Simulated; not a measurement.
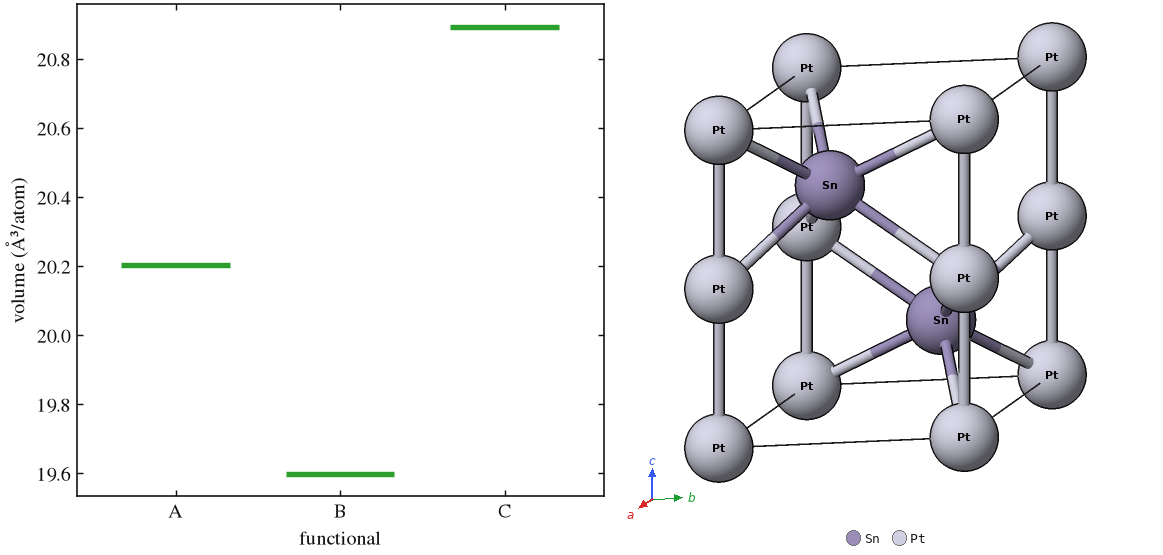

Plotted: volume by functional for SnPt, space group P6_3/mmc (No. 194). The labels are replaced by letters. In alphabetical order the cases are: LDA; PBE; PBE+D3(BJ). The conventional cell is drawn beside the plot.

Starting cell:
```xyz
4
Lattice="4.1014 0.0000 0.0000 -2.0507 3.5519 0.0000 0.0000 0.0000 5.4405" Properties=species:S:1:pos:R:3 pbc="T T T"
Sn    0.0000    2.3679    1.3601
Sn    2.0507    1.1840    4.0804
Pt    0.0000    0.0000    0.0000
Pt    0.0000    0.0000    2.7203
```

How it was computed, with an electronic-structure code: volume and cell lengths of one structure relaxed by several density functionals; plane waves with PAW datasets, Γ-centred k mesh. All runs: no spin polarisation.

```
       setting     value
   occupations  Gaussian
smearing width    0.1 eV
```

The space group named is that of the starting cell.

Which letter stands for which functional?

Answer. A: PBE+D3(BJ) (20.2 Å³/atom); B: LDA (19.6 Å³/atom); C: PBE (20.9 Å³/atom).

Run times: 3 of the runs behind this (inputs of 4 atoms) took 21 s to 1.7 min of wall time each, on 1 to 2 threads of Intel Xeon 6975P-C (Granite Rapids), where recorded. Some hosts were shared with other jobs. The program was a development build.
